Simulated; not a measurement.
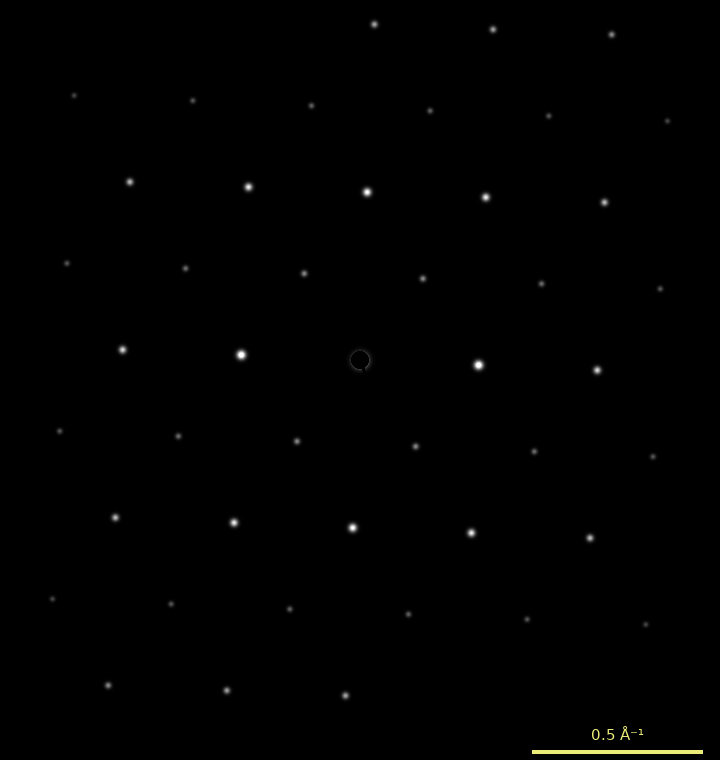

The pattern is a kinematic simulation for 200 kV electrons (no multiple scattering; isotropic B = 0.5 Å²).

Phase: TmAs, space group Fm-3m (No. 225), a = 5.711 Å. Structure: the input geometry of an electronic-structure calculation (not necessarily at equilibrium).

Q: Measure the pattern against the scale bar and name the zone.

A: The spots form a centred rectangular net with both shortest vectors at d = 3.30 Å, 70.5° apart. They index as -1 1 -1 and -1 1 1, so the zone axis is [110] (or an equivalent direction of <110>).

Run time: the calculation behind this (2 atoms in its input) took 2 s of wall time on 2 threads (processor not recorded). The program was a development build.
